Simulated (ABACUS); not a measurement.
BaZrO3

Input

```
INPUT_PARAMETERS
suffix              BaZrO3
calculation         scf
basis_type          pw
pseudo_dir          ./
symmetry            1
dft_functional      pbesol
ecutwfc             84
pseudo_rcut         7
nspin               1
nbands              24
ks_solver           dav
smearing_method     fd
smearing_sigma      0.00367493
scf_thr             1e-08
scf_nmax            100
mixing_type         broyden
mixing_beta         0.7
cal_force           1
cal_stress          1
out_chg             1
out_pot             2
out_elf             1
```

Launched as:

```sh
OMP_NUM_THREADS=1 mpirun -np 4 abacus > log
```

Below, planes, directions and counts refer to the standardised cell (a = 5.93 Å, b = 5.93 Å, c = 4.19 Å, α = 90.00°, β = 90.00°, γ = 90.00°).

Space group P1; changed on purpose from its base cell (atoms moved at random by about 0.05 A).

These are results of ABACUS, Kohn-Sham DFT of a periodic cell, PBEsol, PseudoDojo NC SR 0.4.1 PBEsol standard, not measurements.

In a pseudopotential calculation such maps are meaningful between the atoms, not at the nuclei.

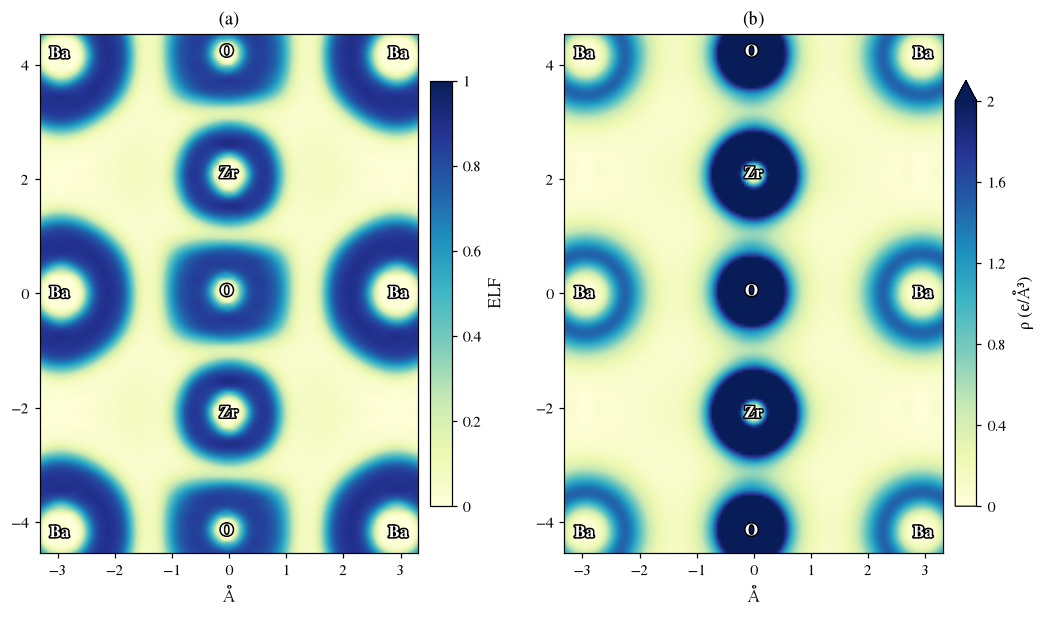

Figure 1. (a) electron localisation function; (b) valence electron density on the (010) plane of the standardised cell.

> What do the fields say about this system?

- Atoms in the plane: Ba, Zr and O.
- Zr–O (2.06 Å): ρ at the midpoint is about 0.69 e/Å³; the ELF is about 0.20 at the midpoint: no localised pair shows between them.
- Ba–O (2.92 Å): ρ at the midpoint is about 0.16 e/Å³; the ELF is about 0.10 at the midpoint; a largely ionic contact.
- Zr–O (2.13 Å): ρ at the midpoint is about 0.59 e/Å³; the ELF is about 0.15 at the midpoint: no localised pair shows between them.
- Ba–O (3.01 Å): ρ is about 0.14 e/Å³ halfway; the ELF is about 0.10 at the midpoint; a largely ionic contact.
- The density dies away to nearly zero in the voids.
- The features right at Ba and Zr lie inside the core regions, where the map follows smoothed inner orbitals and isn't to be read closely.

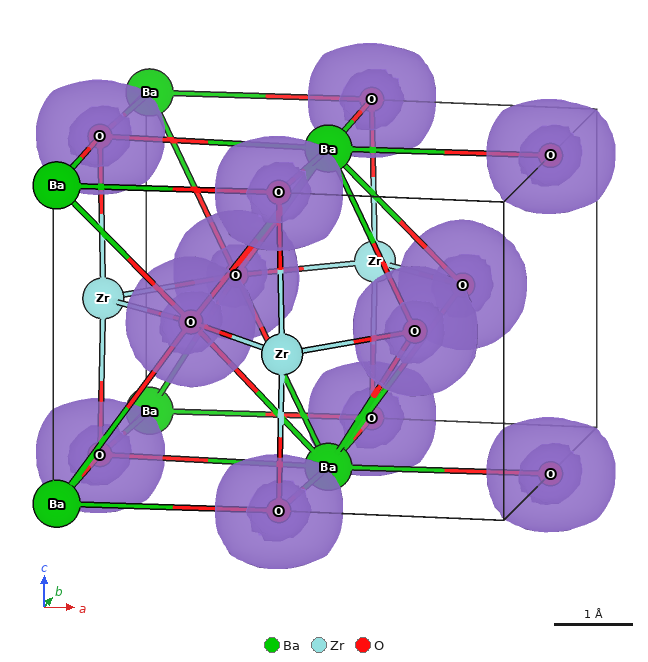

Figure 2. Isosurface of the electron localisation function at 0.75 (purple), seen slightly off an axis. Core shells and regions of very low density are left out. Sticks mark near contacts.

> What do the ELF domains correspond to?

The ELF exceeds this value in six regions wrapped around O (the valence shell of each), counted in one cell of 10 atoms. Any copies at cell faces, edges or corners count once. Profiles from the grid: Ba–O (2.91 Å): the ELF is about 0.10 at the midpoint; a closed-shell, largely ionic contact.

> Does the calculation give a band gap?

It is gapped, with a Kohn–Sham gap of 3.2 eV on the k-point mesh (the band edges may lie off the mesh, which would make the gap smaller).

Run time: a run of the PBEsol single point behind this (5 atoms in its input) took 56 s (wall time) on 4 MPI ranks of Intel Xeon 6975P-C (Granite Rapids). The host was shared with other jobs, which can slow a run.
